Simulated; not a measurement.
System: CsCl-type NiAl, space group Pm-3m, 2 atoms in the cell.

```cif
data_structure
_symmetry_space_group_name_H-M 'Pm-3m'
_symmetry_Int_Tables_number 221
_cell_length_a 2.8810
_cell_length_b 2.8810
_cell_length_c 2.8810
_cell_angle_alpha 90.000
_cell_angle_beta 90.000
_cell_angle_gamma 90.000
_cell_volume 23.91
loop_
_atom_site_label
_atom_site_type_symbol
_atom_site_symmetry_multiplicity
_atom_site_Wyckoff_symbol
_atom_site_fract_x
_atom_site_fract_y
_atom_site_fract_z
_atom_site_occupancy
Ni1 Ni 1 b 0.50000 0.50000 0.50000 1
Al1 Al 1 a 0.00000 0.00000 0.00000 1
```

Computed with an electronic-structure code: PBEsol, all-electron LAPW, collinear spin, ferromagnetic start that ends with little or no moment, no spin-orbit coupling, 9×9×9 k mesh, Fermi-Dirac smearing of 0.05 eV.

What will the band structure look like? The path is Γ–X–M–Γ–R–X.

A metal: 2 bands cross the Fermi level along this path. Bands cross the Fermi level on Γ–X, M–Γ, Γ–R and R–X, and not on X–M. At R the nearest levels lie 0.99 eV below and 1.95 eV above the Fermi level.

The cell is at −3 GPa in this functional. Bands are joined in order of energy, so crossings between the computed points show as kinks or gaps.

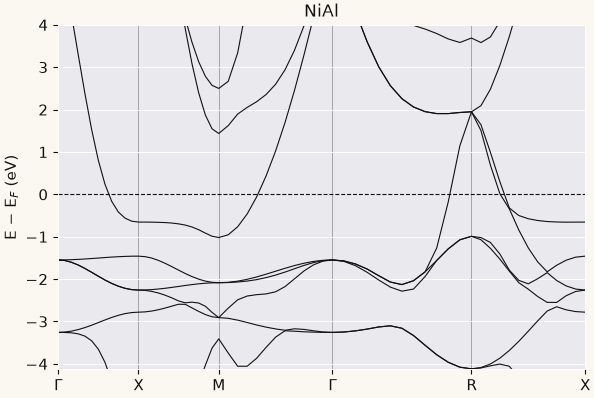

Band structure. Energies are counted from the Fermi level.

Cost: the PBEsol band structure behind this (2 atoms in its input) took 11 s on 2 threads of Intel Xeon Platinum 8488C (Sapphire Rapids), with a peak memory of 0.44 GiB. Launch command: `dft run input.yaml --threads 2 --pin off --max-ram 6144MiB --backend cpu --events-out ev --progress --plain --runs-dir out`. The host was shared, so the time is rough. The program was a development build.
